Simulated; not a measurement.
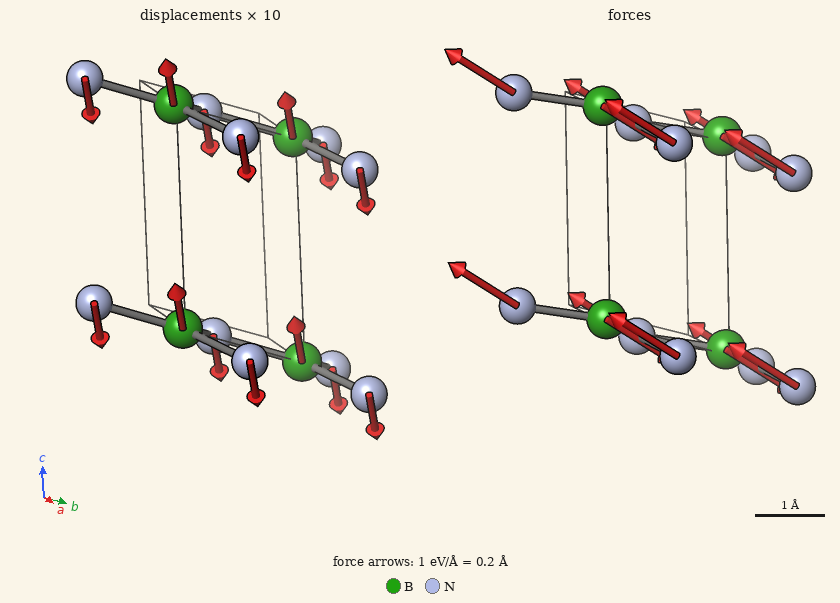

Left: a symmetric starting cell of BN, with red arrows for the displacements applied to it (without the part that the change of the cell carries along). Right: the displaced structure with the computed forces. Besides, the cell is strained by +5.3 % roughly along [2 2 1], −1.8 % along [1 −2 0], −5.9 % along [2 1 −3] (volume −2.6 %). The picture is a ball-and-stick view of the cell of the calculation, seen slightly off an axis.

All numbers below come from DFT PBEsol, scalar-relativistic, plane waves, PAW. Set-up: plane-wave cutoff 420 eV; k-point mesh 14 × 14 × 14; occupations gaussian; smearing width 0.02 eV; no spin polarisation.

Question: Describe the distortion and the response.

Answer: Atoms are displaced by 0.10 Å relative to the cell: B 0.10 Å along [2 −1 2], N 0.10 Å along [−2 1 −2]. No relaxation follows. The starting cell wasn't computed here and needn't be at equilibrium, so the pressure needn't be due to the change alone. The pressure is 7.8 GPa (not all of it need come from the change, since the unchanged cell can be under pressure at this level too). The principal stresses (compression positive) are 32.0 GPa roughly along [1 3 1], 1.3 GPa roughly along [−1 0 3], −9.8 GPa roughly along [3 0 1]. The largest forces, 6.7 eV/Å, act on B and N; on the N atom it points roughly along [−1 −3 1]. The forces mostly point back along the displacements (cosine −0.74). Among the bonded contacts that change: B–N 1.435 → 1.567 Å, B–N 1.400 → 1.326 Å, B–N 1.518 → 1.497 Å. The space group stays P1 (No. 1).

The PBEsol single point behind this (2 atoms in its input) needed 19 s on one thread (processor not recorded). The program was a development build.
